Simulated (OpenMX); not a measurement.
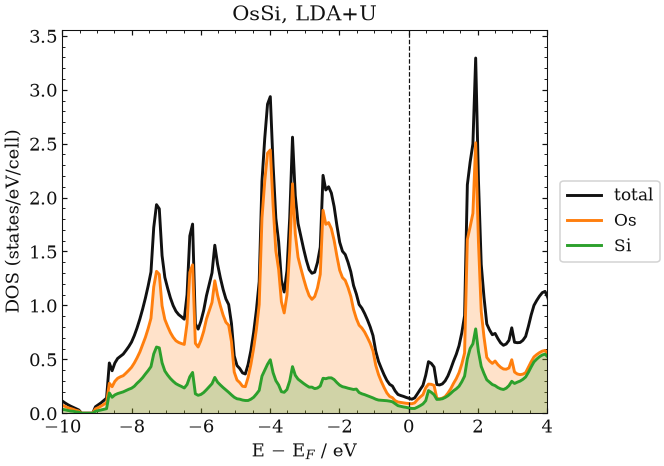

Density of states of CsCl-type OsSi, space group Pm-3m (No. 221), 2 atoms in the cell (cubic a = 2.938 Å). OpenMX 3.8.5; LDA, Os U = 5 eV, OpenMX 2013 LDA set, Os7.0-s3p2d2f1, Si7.0-s2p2d1, grid cutoff 400 Ry, collinear spin, random start that ends with little or no moment, no spin-orbit coupling, 7×7×7 k mesh in the self-consistent step, Fermi-Dirac smearing of 0.05 eV. Energies are counted from the Fermi level. The partial curves are projected on the basis orbitals (Mulliken partition).

It is a metal. The density of states at the Fermi level is about 0.15 per eV and cell (mean within 0.25 eV), or 0.073 per atom. By projected weight, the states within 0.3 eV of the Fermi level are Os (65 %) and Si (35 %).

The density of states comes from the program's own step for it, whose mesh and broadening can differ from those of the self-consistent step. U acts on the first radial function of the shell alone, so its value doesn't carry over to other programs. The basis of atomic orbitals isn't converged, which shifts gaps and empty levels. Spin-orbit coupling is left out, which matters for Os. The k mesh is thin for a metal, so its Fermi level is uncertain. The cell comes from a database of computed structures, and whether it is the stable form of this composition wasn't checked. The k mesh is thin for a density of states, so fine features aren't converged.

The OpenMX run behind this (2 atoms in its input) took 8.8 min of wall time on one thread of AMD EPYC 7R13 (Zen 3). The host was shared with other jobs.
